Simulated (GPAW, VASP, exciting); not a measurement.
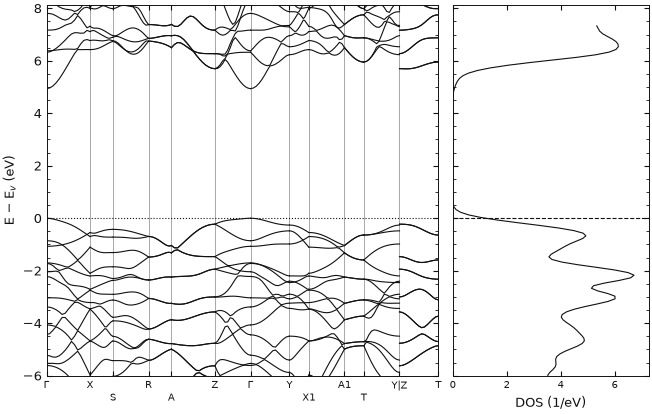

Band structure and density of states. Energies are counted from the top of the valence band. The DOS curve is built from the levels of the k mesh with Gaussians 0.55 eV wide, which also blur the band edges; ripples of that width can come from the mesh.

Q: Which of these calculations gave it?
A. Si₂N₂O, space group Cmc2_1 (No. 36), 10 atoms in the primitive cell (a = 5.25 Å, b = 5.25 Å, c = 4.87 Å, α = 90.00°, β = 90.00°, γ = 63.45°); PBEsol
B. fcc Cu, space group Fm-3m, 1 atom in the primitive cell (cubic a = 3.615 Å); RPBE
C. wurtzite CdSe, space group P6_3mc (No. 186), 4 atoms in the cell (a = 4.300 Å, c = 7.020 Å (hexagonal axes)); C09-vdW+SOC

A: A. The bands leave a gap. The gap along this path is 4.94 eV and direct: both edges lie at Γ. The top valence level at Γ is a single band, not degenerate (spin aside). The top valence band spans 1.1 eV and the lowest conduction band 1.8 eV.

Method: PBEsol, VASP PAW PBE potentials, release 64 (Si, N, O), no spin polarisation, no spin-orbit coupling, 8×8×8 k mesh, 600 eV cutoff (VASP).

The PAW data sets were made with another functional. LDA, GGA and most meta-GGA functionals understate gaps. The cell comes from a database of computed structures, and whether it is the stable form of this composition wasn't checked. The cell was derived from a database entry in an earlier step, so it needn't be the measured one. In reduced coordinates of the cell that was run, X is (0.346, −0.346, 0), S is (0, −0.5, 0), R is (0, −0.5, −0.5), A is (0.346, −0.346, −0.5), Z is (0, 0, −0.5), Y is (−0.5, −0.5, 0), X1 is (−0.346, −0.654, 0), A1 is (−0.346, −0.654, −0.5) and T is (−0.5, −0.5, −0.5).

Wall times: C09-vdW band structure in GPAW (4 atoms), 82 s on one thread of AMD EPYC 9R14 (Zen 4). The hosts were shared with other jobs, which can slow a run.
